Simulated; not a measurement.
## Electronic structure of LaTaN₂O in real space

Input file:

```
crystal:
  lattice:
    - [3.99668536, -4.04880595, 0.0]
    - [3.99668536, 4.04880595, 0.0]
    - [-3.9708187, 0.0, 4.16385391]
  atoms:
    - { symbol: La, position: [0.249566, 0.249566, 0.506906] }
    - { symbol: La, position: [0.750434, 0.750434, 0.493094] }
    - { symbol: "N", position: [0.2312, 0.7688, 0.5] }
    - { symbol: "N", position: [0.325549, 0.325549, 0.031479] }
    - { symbol: "N", position: [0.7688, 0.2312, 0.5] }
    - { symbol: "N", position: [0.674451, 0.674451, 0.968521] }
    - { symbol: O, position: [0.810894, 0.189106, 0.0] }
    - { symbol: O, position: [0.189106, 0.810894, 0.0] }
    - { symbol: Ta, position: [0.0, 0.5, 0.0] }
    - { symbol: Ta, position: [0.5, 0.0, 0.0] }
basis:
  ecutwfc: 420
kpoints:
  mp_grid: { grid: [6, 6, 6] }
hamiltonian:
  xc: pbe
scf:
  occupations: { method: gaussian, width: 0.02 }
output:
  forces: true
  stress: true
  eigenvalues: true
  write_density: true
  write_potential: true
  elf: true
  volumetric_format: npy
relax:
  adjacent_minimum: "off"
  f_tol: 0.005
  max_steps: 80
  cell: { stress_tol: 0.05 }
```

Launched as:

```sh
dft run input.yaml --threads 8 --pin off --max-ram 14336MiB --backend cpu --events-out ev --progress --plain --runs-dir out
```

Below, planes, directions and counts refer to the conventional cell (a = 7.95 Å, b = 8.06 Å, c = 8.31 Å, α = 90.00°, β = 90.00°, γ = 90.00°).

The fields are those of the relaxed geometry.

Space group Fmmm; a cell that goes back to a database of computed crystals (as listed there, or changed since), not necessarily the ambient phase.

The calculation used an electronic-structure code, DFT PBE, scalar-relativistic, plane waves, PAW.

In a PAW calculation such maps are meaningful between the atoms, not at the nuclei.

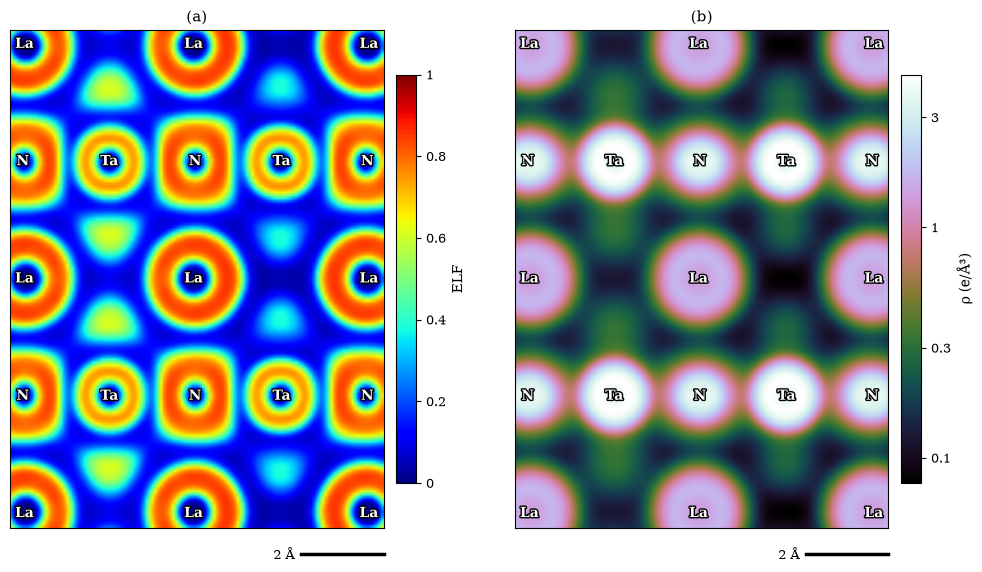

Figure 1. (a) ELF; (b) valence electron density on the (110) plane of the conventional cell.

### Describe what can be read from this map.

- The section cuts through La, N and Ta sites.
- Ta–N (2.08 Å): ρ at the midpoint is about 0.79 e/Å³; the ELF peaks at about 0.85 in the valence shell of N, 0.6 Å from its nucleus, and drops to about 0.25 between the two atoms; no localised pair shows between them.
- La–N (2.83 Å): the density is about 0.21 e/Å³ at the midpoint; the ELF is about 0.15 at the midpoint; a closed-shell, largely ionic contact.
- Between the atoms the lowest density in this plane is 0.08 e/Å³.
- The features right at La and Ta lie inside the PAW spheres, where the map follows smoothed inner orbitals and isn't to be read closely.

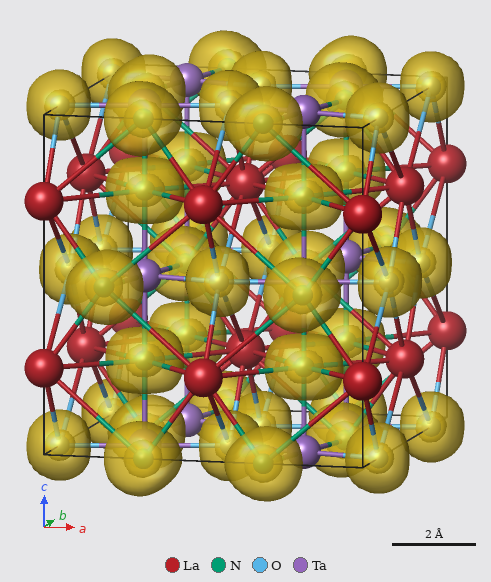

Figure 2. Isosurface of the ELF at 0.7 (yellow), seen slightly off an axis. Core shells and regions of very low density are left out. Sticks mark near contacts.

### Where are the electrons localised?

The ELF exceeds this value in 16 regions wrapped around N (the valence shell of each) and eight regions wrapped around O (the valence shell of each), counted in one cell of 40 atoms. Any copies at cell faces, edges or corners count once. Along the contacts the grid gives the following. Ta–O (2.05 Å): the ELF peaks at about 0.85 in the valence shell of O, 0.6 Å from its nucleus, and drops to about 0.20 between the two atoms; no shared electron pair shows on this line. Ta–N (2.07 Å): the ELF peaks at about 0.85 in the valence shell of N, 0.6 Å from its nucleus, and drops to about 0.25 between the two atoms (no localised pair shows between them).

### Does the calculation give a band gap?

It is gapped, with a Kohn–Sham gap of 0.70 eV at the computed k-points (the band edges may lie off the mesh, which would make the gap smaller).

Timing: the PBE cell relaxation behind this (10 atoms in its input) needed 48 s of wall time on 8 threads of Arm Neoverse V1, with a peak memory of 0.95 GiB. The host was shared, so the time is rough. The program was a development build.
